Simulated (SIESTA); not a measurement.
# Energy of BaTiO$_{3}$ along an even scaling of the cell

System: BaTiO$_{3}$ (5 atoms in the cell).
Method: Kohn-Sham DFT of a periodic cell, PBE, PseudoDojo 0.4 standard, converted to PSML, no spin polarisation (SIESTA 5.4.2).

The 7 runs differ only in the geometry, by an even scaling of the cell at fixed fractional positions. The structure derives from an entry of the Crystallography Open Database.

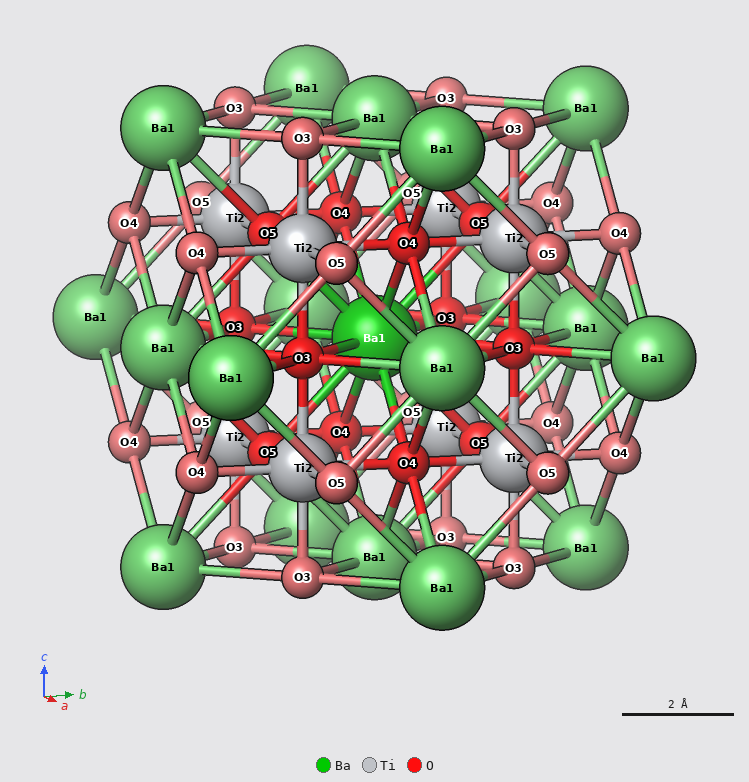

Figure 1. The structure of run 4 (ball-and-stick view of the cell of the calculation, seen slightly off an axis; neighbours outside the cell are drawn fainter; atoms are numbered from 1 in the order of the input). An atom can appear more than once, as a periodic image.

## Input file of run 4
```
SystemName                      BaTiO3
SystemLabel                     BaTiO3
NumberOfSpecies                 3
NumberOfAtoms                   5
%block ChemicalSpeciesLabel
  1  56 Ba
  2  22 Ti
  3   8 O
%endblock ChemicalSpeciesLabel

UseStructFile                   true

%block kgrid.MonkhorstPack
    7   0   0  0.0
    0   7   0  0.0
    0   0   7  0.0
%endblock kgrid.MonkhorstPack
XC.Functional                   GGA
XC.Authors                      PBE
PAO.BasisSize                   DZP
PAO.EnergyShift                 0.003 Ry
Mesh.Cutoff                     800 Ry
OccupationFunction              FD
ElectronicTemperature           0.05 eV
MaxSCFIterations                120
SCF.MustConverge                false
SCF.Mixer.Method                Pulay
SCF.Mixer.Weight                0.25
SCF.Mixer.History               8
SCF.DM.Tolerance                5.0e-05
SCF.H.Tolerance                 1.0e-03 eV
WriteForces                     true
Charge.Mulliken                 end
%block PAO.Basis
  Ba 5
  n=5 0 2
    4.395 0.000
  n=6 0 2
    9.500 0.000
  n=5 1 2
    5.243 0.000
  n=6 1 1
    9.500
  n=5 2 1
    7.000
  Ti 5
  n=3 0 2
    3.144 0.000
  n=4 0 2
    8.756 0.000
  n=3 1 2
    3.568 0.000
  n=4 1 1
    8.756
  n=3 2 2
    6.267 0.000
%endblock PAO.Basis
```

## File BaTiO3.STRUCT_IN of run 4
```
   4.0060000000     0.0000000000     0.0000000000
   0.0000000000     4.0060000000     0.0000000000
   0.0000000000     0.0000000000     4.0060000000
5
1  56    0.5000000000     0.5000000000     0.5000000000
2  22    0.0000000000     0.0000000000     0.0000000000
3   8    0.0000000000     0.0000000000     0.5000000000
3   8    0.0000000000     0.5000000000     0.0000000000
3   8    0.5000000000     0.0000000000     0.0000000000
```

Command:
```bash
siesta < BaTiO3.fdf > BaTiO3.out 2>&1
```

Run 3 differs from it as follows:
```diff
-   4.0060000000     0.0000000000     0.0000000000
-   0.0000000000     4.0060000000     0.0000000000
-   0.0000000000     0.0000000000     4.0060000000
+   3.9791132838     0.0000000000     0.0000000000
+   0.0000000000     3.9791132838     0.0000000000
+   0.0000000000     0.0000000000     3.9791132838
```

## Results, with one run withheld

| run | volume per atom (Å³) | free energy per atom, from the lowest run given (meV) | pressure (GPa) | gap on the mesh (eV) |
| --- | --- | --- | --- | --- |
| 1 | 12.086 | 50.72 | 16.63 | 1.85 |
| 2 | 12.343 | 28.01 | 11.84 | 1.82 |
| 3 | 12.601 | ? | ? | ? |
| 4 | 12.858 | 3.38 | 3.80 | 1.74 |
| 5 | 13.115 | 0.00 | 0.45 | 1.70 |
| 6 | 13.372 | 1.83 | −2.68 | 1.66 |
| 7 | 13.629 | 8.26 | −5.30 | 1.63 |

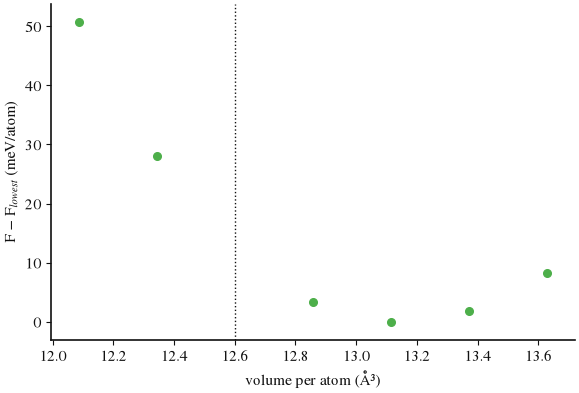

Figure 2. Free energy per atom of the runs given; the dotted line marks run 3.

Estimate the energy of run 3 from the others.

A cubic polynomial in V^(−2/3) (the Birch–Murnaghan form), fitted to the 6 runs given, misses them by at most 0.02 meV per atom. With x = V^(−2/3) − 0.18198 Å⁻², it reads F = 2.8251 + 2308.6 x + 4.6921e+05 x² + 7.568e+05 x³ (meV per atom). At run 3 it gives 12.45 meV per atom, and the run itself gives 12.45. The slope of the fit gives a pressure −dF/dV of 7.59 GPa there, and the run prints 7.60 GPa. The fit has its minimum at 13.149 Å³ per atom, where V d²F/dV² gives 162 GPa: the bulk modulus at this level, since symmetry fixes the shape and the positions. The gap on the mesh goes, without turning, from 1.85 eV in run 1 to 1.63 eV in run 7; run 3 has 1.78 eV. These are gaps of this functional on this mesh, which can miss the band edges; they aren't the measured gap.

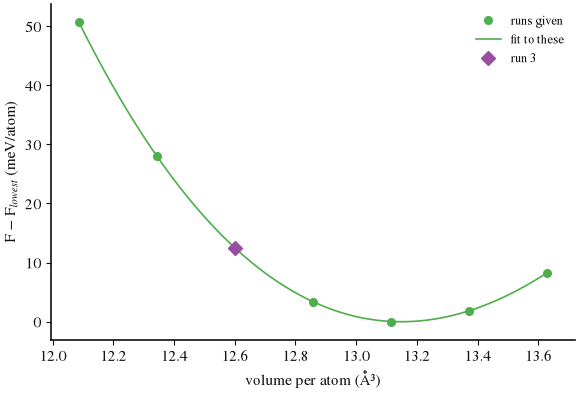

Figure 3. The fit and the withheld run.

## Some lines of the output (run 3)
```
[...]
outcell: Cell volume (Ang**3)        :     63.0027
stepf: Fermi-Dirac step function
siesta: Etot    =     -3722.892894
siesta: FreeEng =     -3722.892894
        iscf     Eharris(eV)        E_KS(eV)     FreeEng(eV)     dDmax    Ef(eV) dHmax(eV)
siesta: E_KS(eV) =            -3737.3849
siesta: E_KS - E_eggbox =     -3737.3849
siesta: Etot    =     -3737.384901
siesta: FreeEng =     -3737.384901
siesta:         Fermi =      -8.278856
siesta: Cell volume =         63.002664 Ang**3
    Orbital volume contribution        =           4.497394 eV
```

Notes: Points of doubt noted for this run: mulliken charges of long orbitals. With a small basis of atomic orbitals these values can differ much from converged plane-wave results.

Cost: 7 timed runs behind this (PBE single point; inputs of 5 atoms) took 2.8 to 3.6 min of wall time each (median 3.3 min), on one thread of Intel Xeon Platinum 8259CL (Skylake/Cascade Lake). Launch command of the longest: `siesta BaTiO3.fdf > BaTiO3.out 2>&1`. The hosts were shared, so the times are rough.
